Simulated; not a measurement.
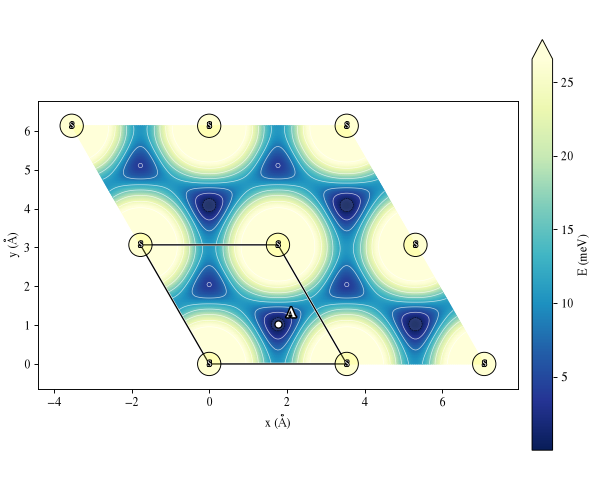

N₂ on a two-dimensional sheet of PtS₂ (1T type) (3 atoms of substrate and one adsorbate in a 1 × 1 cell). N2 is moved over the surface cell; relaxed at each place: the height of the adsorbate's atoms and the top layer of the substrate; the origin of the map has the adsorbate above S3. Places are given modulo a cell vector. The map is drawn in real space over the plane of the surface. The scan uses a 6 × 6 grid; 10 points were computed and 26 follow by symmetry. All energies are given in meV relative to the lowest grid point. With one adsorbate in each 1 × 1 cell, its nearest image is 3.5 Å away, so neighbouring adsorbates interact. All numbers below come from an electronic-structure code, DFT PBE+D3(BJ), scalar-relativistic, plane waves, PAW. Settings: cutoff 420 eV, k-mesh 9×9×1, gaussian smearing 0.05 eV, no spin polarisation.

The picture shows a smooth colour map with a few white contour lines, labelled circles for the atoms of the top layer and small ones for the second layer, the outline of one cell of the 2 × 2 shown, one colour for all values above the top of the scale, the point A. Between grid points the surface is interpolated.

Find the lowest pass out of the well at A.

Answer. The easiest path leads from the well at a threefold hollow over a second-layer Pt atom, (4/6, 2/6) of the cell vectors to the well at a threefold hollow over a third-layer S atom, (2/6, 4/6) of the cell vectors, about 3.9 meV higher. Its highest point lies about 11 meV above the bottom of the first well on the interpolated surface, at about (0.03, 0.52) of the cell vectors. Seen from the upper well the barrier is about 6.7 meV. This is the barrier on the constrained surface; relaxing the other coordinates would change it.

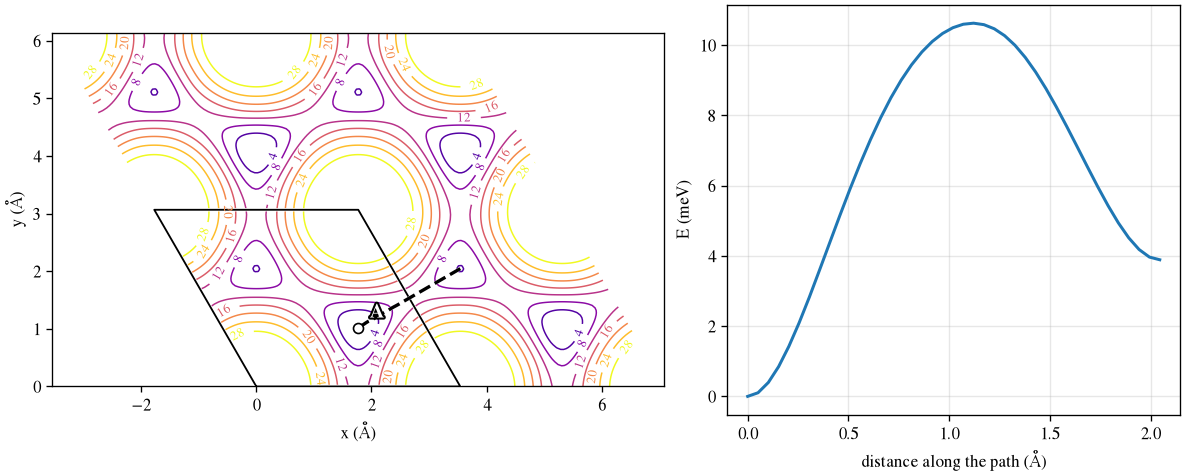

The picture shows contour lines labelled in meV (none above 28), a line along the lowest path, the outline of one cell of the 2 × 2 shown, the energy along the path at the right. Between grid points the surface is interpolated.

Cost: the run behind this (5 atoms in its input) needed 26 min (wall time) on one thread of Intel Xeon Platinum 8375C (Ice Lake). Command: `dft run input.yaml --threads 1 --pin off --max-ram 3072MiB --backend cpu --events-out ev --progress --plain --runs-dir out`. The host was shared with other jobs. The program was a development build.
